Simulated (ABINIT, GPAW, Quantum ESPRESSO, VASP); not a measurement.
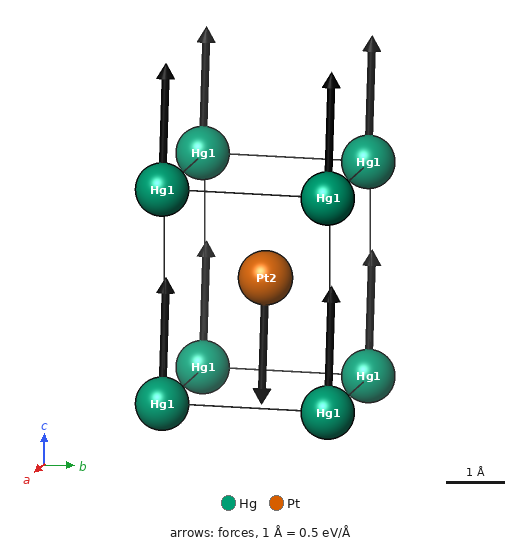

HgPt (2 atoms) with its atoms moved off their places at random, by some hundredths of an ångström. The arrows are the forces from VASP (PBE potentials, release 64 Hg, Pt). The parent cell is a structure as deposited in the Crystallography Open Database.

```
Hg Pt
1.0
     2.97100    0.00000    0.00000
     0.00000    2.97100    0.00000
     0.00000    0.00000    3.82500
Hg Pt
1 1
Direct
  0.01310 0.99052 0.00045
  0.50482 0.49035 0.52249
```

The same cell was run in four programs or potential sets. Alike in all runs: functional PBE; k mesh 9 × 9 × 7 on the run's cell of 2 atoms; occupations fermi-dirac, width 0.05 eV; no spin polarisation; no spin-orbit coupling. The table gives the Cartesian components of the force on Hg1; with the net force removed, that on Pt2 is equal and opposite.

| program | Fx on Hg1 (eV/Å) | Fy on Hg1 (eV/Å) | Fz on Hg1 (eV/Å) |
| --- | --- | --- | --- |
| VASP (PBE potentials, release 64 Hg, Pt) | -0.127 | -0.003 | 0.877 |
| Quantum ESPRESSO (SSSP 1.3 efficiency) | ? | ? | ? |
| ABINIT (JTH PAW PBE v2.0) | -0.127 | -0.003 | 0.876 |
| GPAW (PAW data 1.2.1) | -0.126 | -0.003 | 0.857 |

> Estimate the row of Quantum ESPRESSO (SSSP 1.3 efficiency).

(-0.121, -0.002, 0.836) eV/Å on Hg1. The medians of the other rows are -0.127, -0.003, 0.876 eV/Å.

> How well do the programs agree?

The size of the force spans 0.845 to 0.886 eV/Å. Against the median force vectors, the rows deviate by 0.010 eV/Å rms as a rule, and Quantum ESPRESSO (SSSP 1.3 efficiency) most, by 0.031 eV/Å. With one functional throughout, the spread comes from potentials, basis sets and numerical settings. Deviations count direction as well as size.

Wall time with 2 atoms in the input: PBE single point in Quantum ESPRESSO, 3.4 min on one thread, on Arm Neoverse V1 or Intel Xeon Platinum 8488C (Sapphire Rapids). The hosts were shared with other jobs, which can slow a run. The version of Quantum ESPRESSO was 7.5.
